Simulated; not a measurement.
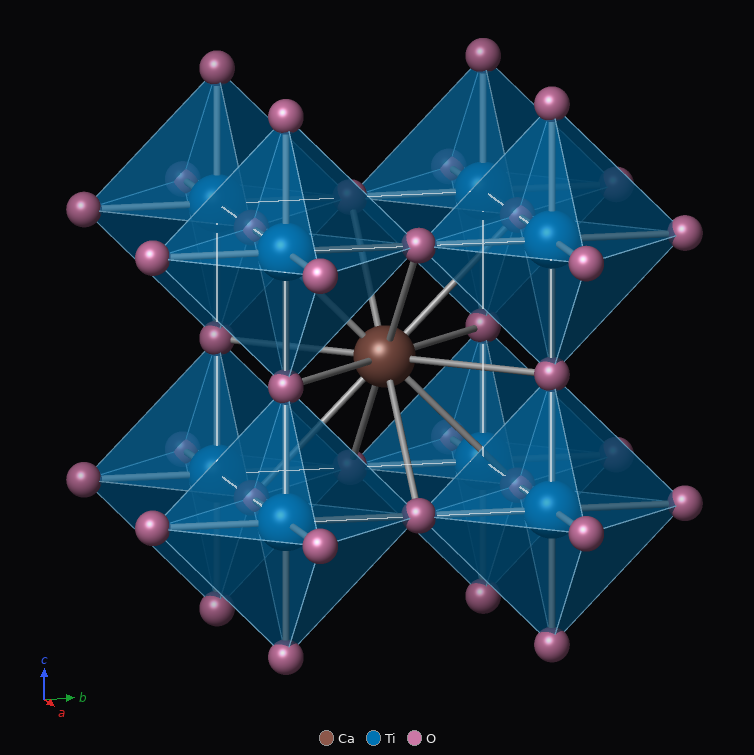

Polyhedral representation of a periodic structure, projected slightly off an axis. The frame is the conventional unit cell; atoms at its boundary are shown with their periodic copies. Some atoms of the next cells are drawn as well. Cell: a = 3.88 Å, b = 3.88 Å, c = 3.88 Å, α = 90.00°, β = 90.00°, γ = 90.00°.

It goes back to a structure as deposited in the Crystallography Open Database. Earlier steps of the study may have refined or changed the cell and positions. It was the input of a calculation with the program.

### In words:

This is CaTiO3. The symmetry is that of Pm-3m (No. 221), on a primitive cubic lattice. Type of structure: cubic perovskite. Cell content 1 Ca, 1 Ti, 3 O; Z = 1. The polyhedra are TiO6 octahedra; they share corners. Each Ca has twelve O in a cuboctahedral arrangement at about 2.7 Å. Ti is coordinated by six O in an octahedral arrangement at about 1.9 Å. O is coordinated by four Ca and two Ti in a distorted octahedral arrangement (about 2.7 Å to Ca, 1.9 Å to Ti).

Electronic-structure method: DFT PBEsol, scalar-relativistic, plane waves, PAW. Parameters: plane-wave cutoff 420 eV, k-points about 0.20 Å⁻¹ apart, Gaussian smearing of 0.02 eV, no spin polarisation.

### What is the band gap, if any?

A semiconductor at this level, with a gap of 1.84 eV, indirect.

### What does a Bader analysis give?

Ca +1.60 e; Ti +2.23 e; O -1.28 e.

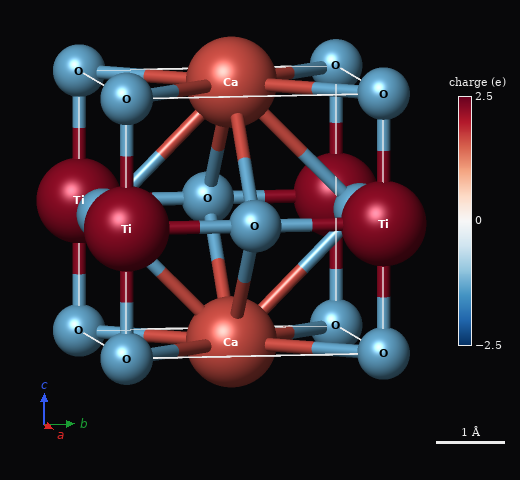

The atoms coloured by those charges. The run's cell of 5 atoms is drawn, so axes and origin can differ from the first picture.

### Is the structure relaxed at this level of theory?

No. All forces vanish to within 0.01 eV/Å. The pressure is -5.7 GPa, so the cell would contract.

Time and hardware: the PBEsol single point behind this (5 atoms in its input) took 38 s of wall time on one thread (processor not recorded). The program was a development build.
